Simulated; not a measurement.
System: SiO₂, space group R32 (No. 155).

The given structure:
```xyz
9
Lattice="3.9620 2.2875 2.6065 -3.9620 2.2875 2.6065 0.0000 -4.5749 2.6065" Properties=species:S:1:pos:R:3 pbc="T T T"
Si    1.7065    0.0000    3.9098
Si   -0.8533    1.4779    3.9098
Si   -0.8533   -1.4779    3.9098
O    -1.5133    0.0000    3.9098
O     0.7566   -1.3105    3.9098
O     0.7566    1.3105    3.9098
O    -1.3212   -2.2865    2.6065
O     2.6407   -0.0010    2.6065
O    -1.3195    2.2875    2.6065
```

Calculation: elastic stress-strain coefficients at zero temperature from small strains of the given cell, Voigt order xx yy zz yz xz xy, Cartesian axes of the cell vectors; plane waves with PAW datasets, Γ-centred k mesh. Level: LDA, no spin polarisation.

wave cutoff 420 eV; k mesh 6×6×6; occupations fixed; ions clamped; strain amplitude 0.002.

Predict the Young's modulus as a surface whose radius and colour give its value in each direction.

Over all directions E runs from 242 to 316 GPa, a ratio of 1.30. E is 276 GPa along x, 276 GPa along y and 316 GPa along z, and 253 GPa along the body diagonal x + y + z. The Hill averages are K = 155 GPa and G = 109 GPa with the ions clamped, Poisson's ratio 0.21; K/G = 1.42.

Stiffness matrix C (GPa), Voigt order:
```tsv
	xx	yy	zz	yz	xz	xy
xx	305.3	77.8	72.2	3.5	0.0	0.0
yy	77.8	305.3	72.2	-3.5	0.0	0.0
zz	72.2	72.2	342.8	0.0	0.0	0.0
yz	3.4	-3.4	0.0	95.8	0.0	0.0
xz	0.0	0.0	0.0	0.0	95.8	3.4
xy	0.0	0.0	0.0	0.0	3.5	113.8
```

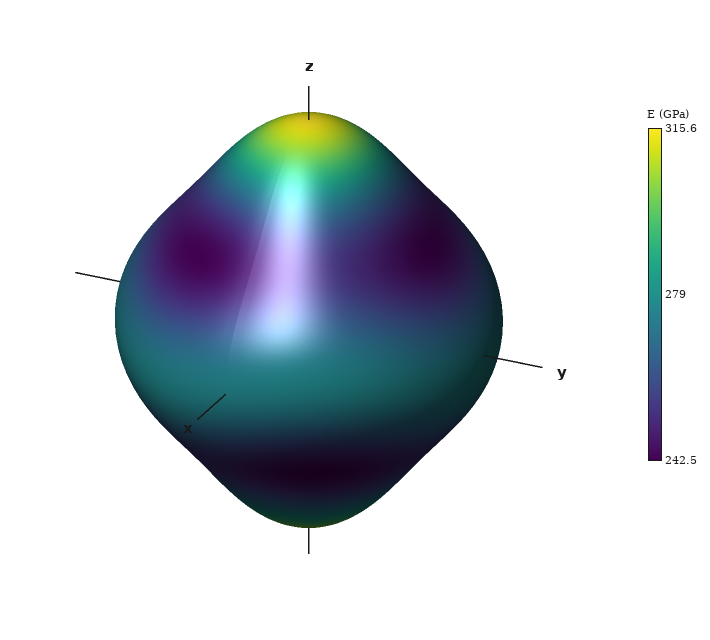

The LDA elastic-constant run behind this (9 atoms in its input) took 2.1 min of wall time on 4 threads of Arm Neoverse V1, with a peak memory of 0.66 GiB. Command: `dft run input.yaml --threads 4 --pin off --max-ram 12288MiB --backend cpu --events-out ev --progress --plain --runs-dir out`. The host was shared with other jobs. The program was a development build.
